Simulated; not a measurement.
System: YMgGa, space group P-62m (No. 189), 9 atoms in the cell, a database entry, rescaled.

```xyz
9
Lattice="3.6600 6.3393 0.0000 -3.6600 6.3393 0.0000 0.0000 0.0000 4.4516" Properties=species:S:1:pos:R:3 pbc="T T T"
Y     0.5349    6.3393    2.2258
Y     1.5625    2.7064    2.2258
Y    -2.0975    3.6329    2.2258
Ga   -0.0004    4.2264    0.0000
Ga    0.0004    8.4522    0.0000
Ga    0.0000    0.0000    2.2258
Mg   -1.8717    6.3393    0.0000
Mg    2.7659    4.7906    0.0000
Mg   -0.8941    1.5487    0.0000
```

Level of theory: DFT with PBE, PAW plane waves, no spin polarisation, 6×6×8 k mesh, 420 eV cutoff.

What Bader charges does it give?

The Bader charges are Y +1.37 e, Mg +1.25 e and Ga from −2.85 to −2.50 e. Summed over the cell, Y gives up most (4.1 e) and Ga takes most (7.9 e). The charges of the Ga atoms differ by up to 0.35 e, so they sit on unlike sites. Ga has the largest basins, 40.1 Å³ on average, and Mg the smallest, 9.2 Å³.

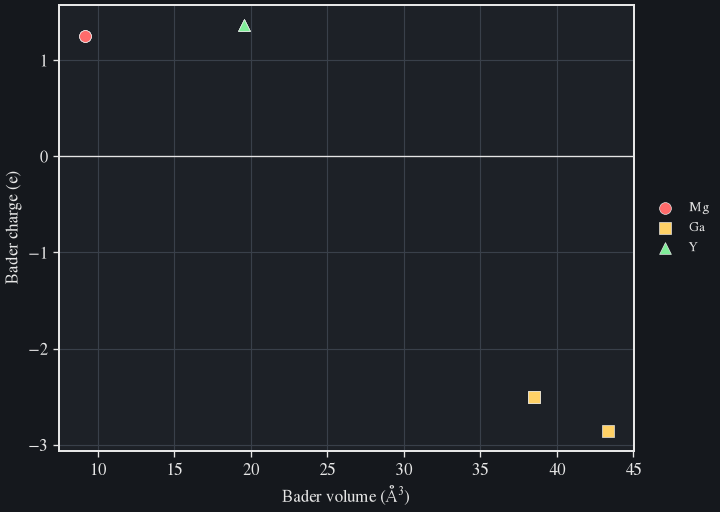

Bader charges of the atoms (positive: electrons lost), against the volumes of their basins.

Time and hardware: the run behind this (9 atoms in its input) took 96 s (wall time) on one thread (processor not recorded). The program was a development build.
